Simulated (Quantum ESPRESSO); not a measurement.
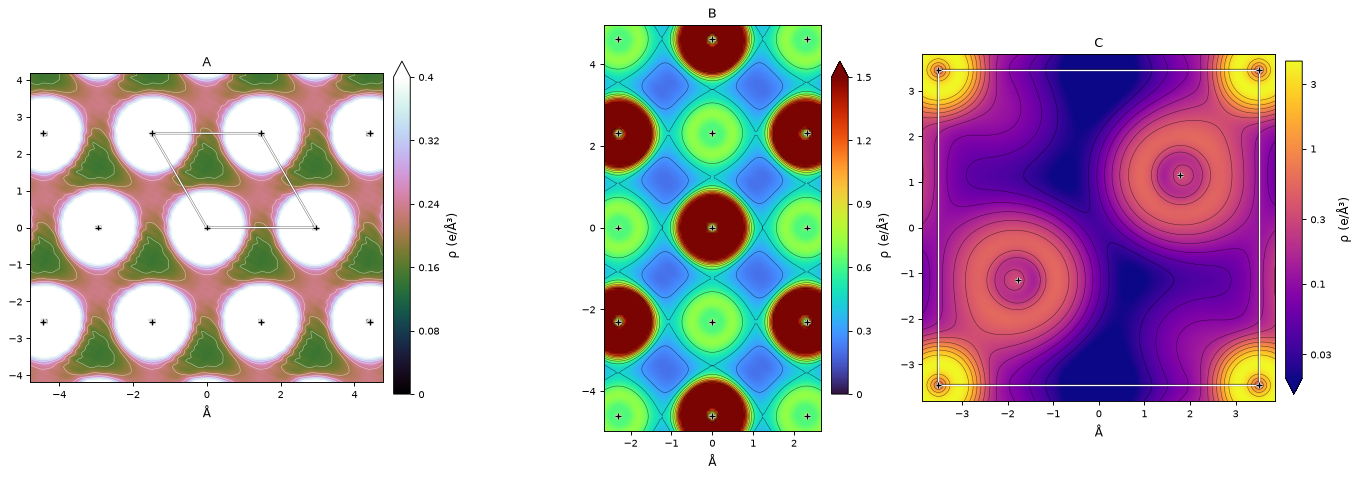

The valence pseudo-density of 3 systems, each on a plane through atoms (crosses mark nuclei in the plane).

The calculation used Kohn-Sham DFT of a periodic cell, PBE, SSSP 1.3 efficiency PBE in Quantum ESPRESSO.

System 1: HfTe₂, the (110) plane of the conventional cell. Space group P-3m1; a structure from a database of computed crystals, not necessarily the ambient phase.

System 2: HfB, the (010) plane of the conventional cell. Space group Fm-3m; computed pressure about 31 GPa in this cell.

```
Hf B
1.0
     4.62000    0.00000    0.00000
     0.00000    4.62000    0.00000
     0.00000    0.00000    4.62000
Hf B
4 4
Direct
  0.50000 0.00000 0.00000
  0.00000 0.50000 0.00000
  0.00000 0.00000 0.50000
  0.50000 0.50000 0.50000
  0.00000 0.00000 0.00000
  0.50000 0.50000 0.00000
  0.50000 0.00000 0.50000
  0.00000 0.50000 0.50000
```

System 3: Ti, the (001) plane of the conventional cell. Space group P6₃/mmc.

```
CELL_PARAMETERS angstrom
2.95000 0.00000 0.00000
-1.47500 2.55477 0.00000
0.00000 0.00000 4.68000
ATOMIC_POSITIONS crystal
Ti 0.66667 0.33333 0.75000
Ti 0.33333 0.66667 0.25000
```

Q: Match each panel to its system.

A: Panel A is system 3, Ti: the plane holds Ti. Ti–Ti (2.95 Å): the density is about 0.18 e/Å³ at the midpoint. Panel B is system 2, HfB: the plane holds Hf and B. Hf–B (2.31 Å): ρ at the midpoint is about 0.47 e/Å³. Panel C is system 1, HfTe₂: the plane holds Hf and Te. Hf–Te (2.89 Å): the density is about 0.35 e/Å³ at the midpoint.

Timing: 3 timed runs behind this (PBE single point; inputs of 2 to 3 atoms) took 35 s to 1.7 min of wall time each, on one thread of AMD EPYC 7R43 (Zen 3) or Arm Neoverse V1. The hosts were shared with other jobs, which can slow a run. Quantum ESPRESSO was version 7.5.
